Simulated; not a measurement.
# CaO2: what the fields show

```yaml
crystal:
  lattice:
    - [3.28024, 0.00000, 0.00000]
    - [0.00000, 3.28024, 0.00000]
    - [0.00000, 0.00000, 6.71514]
  atoms:
    - { symbol: Ca, position: [0.00000, 0.00000, 0.50000] }
    - { symbol: Ca, position: [0.50000, 0.50000, 0.00000] }
    - { symbol: O, position: [0.00000, 0.00000, 0.11205] }
    - { symbol: O, position: [0.50000, 0.50000, 0.61205] }
    - { symbol: O, position: [0.00000, 0.00000, 0.88795] }
    - { symbol: O, position: [0.50000, 0.50000, 0.38795] }
```

Space group I4/mmm; a structure from a database of computed crystals, not necessarily the ambient phase; not relaxed (largest force 0.9 eV/Å).

Theory: Kohn-Sham DFT of a periodic cell, PBE0, built-in PAW.

Core electrons are frozen (PAW), and the valence fields are smoothed inside the atomic spheres.

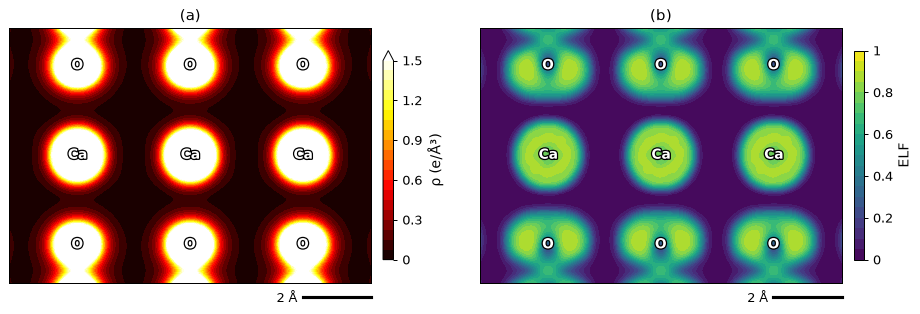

Figure 1. (a) valence electron density; (b) ELF on the (010) plane of the conventional cell.

Question: Describe what can be read from this map.

Answer: The section cuts through Ca and O sites. Ca–O (2.61 Å): ρ is about 0.1 e/Å³ halfway; the ELF is about 0 at the midpoint: a closed-shell, largely ionic contact. Between the atoms the lowest density in this plane is 0.03 e/Å³. The features right at Ca lie inside the PAW spheres, where the map follows smoothed inner orbitals and isn't to be read closely.

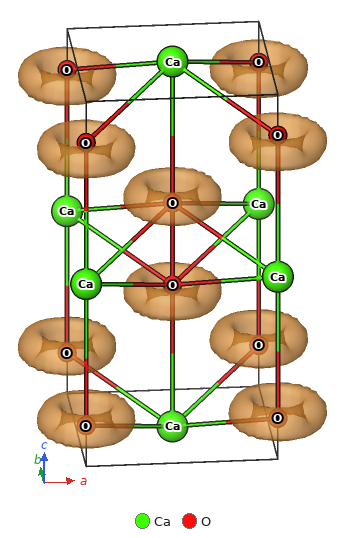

Figure 2. Isosurface of the ELF at 0.85 (orange), seen at an oblique angle. Only the valence region is drawn (cores and ρ < 0.01 e/Å³ removed). Sticks mark near contacts.

Question: What do the ELF domains correspond to?

Answer: At this value the surface marks out four regions wrapped around O (the valence shell of each), counted in one cell of 6 atoms. Regions shared between cells count once. Along the contacts the grid gives the following. O–O (1.50 Å): the ELF peaks at about 0.70 between the atoms. Ca–O (2.44 Å): the ELF is about 0.05 at the midpoint: a largely ionic contact.

Question: Does the calculation make it a metal, or give it a gap?

Answer: It is gapped, with a Kohn–Sham gap of 5.8 eV on the k-point mesh (the band edges may lie off the mesh, which would make the gap smaller).

The run behind this (3 atoms in its input) took 45 s on 2 threads of Intel Xeon at 2.5 GHz (Skylake/Cascade Lake), with a peak memory of 1 GiB. Launch command: `dft run input.yaml --threads 2 --pin off --max-ram 5632MiB --backend cpu --events-out ev --progress --plain --runs-dir out`. The host was shared, so the time is rough. The program was a development build.
